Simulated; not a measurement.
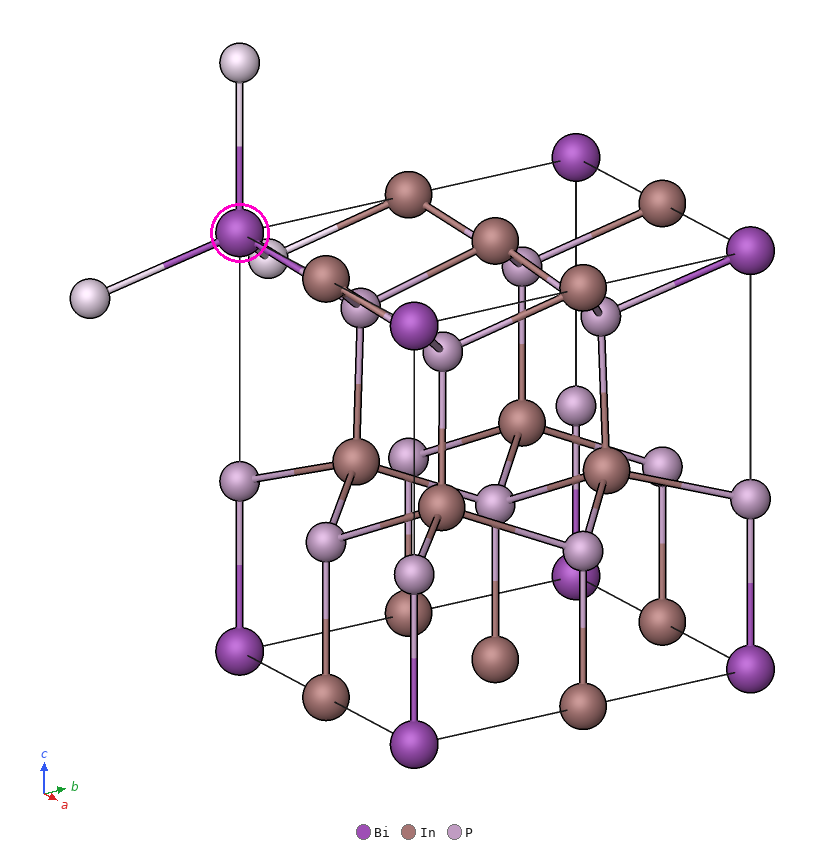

Ball-and-stick drawing of the structure, looking slightly off an axis. The conventional unit cell is drawn as a box. The neighbours of the ringed atom that lie outside the box are added in fainter colours.

Lattice: a = 8.413 Å, b = 8.413 Å, c = 6.905 Å, α = 90.00°, β = 90.00°, γ = 120.00°.

The composition is In₇BiP₈.

Question: Space group?

Answer: P3m1 (No. 156).

Question: Which atom does the ring mark, and what are its neighbours?

Answer: It is the only bismuth atom in the cell, bonded to four P in a tetrahedral arrangement at about 2.7 to 2.8 Å.

Question: Describe the environment of the In atoms.

Answer: Each In has four P in a tetrahedral arrangement at about 2.5 Å.

Question: Is the bonded network molecular, chain-like, layered or three-dimensional?

Answer: The bonds build a three-dimensional framework.

It goes back to a structure listed in the Materials Project, repeated into a supercell with a point defect put in. The atoms were relaxed in a fixed cell with DFT PBE, scalar-relativistic, plane waves, PAW.

A run of the PBE relaxation behind this (16 atoms in its input) took 88 s (wall time) on 4 threads of Intel Xeon at 2.5 GHz (Skylake/Cascade Lake), with a peak memory of 1.2 GiB. The host was shared, and the program was a development build.
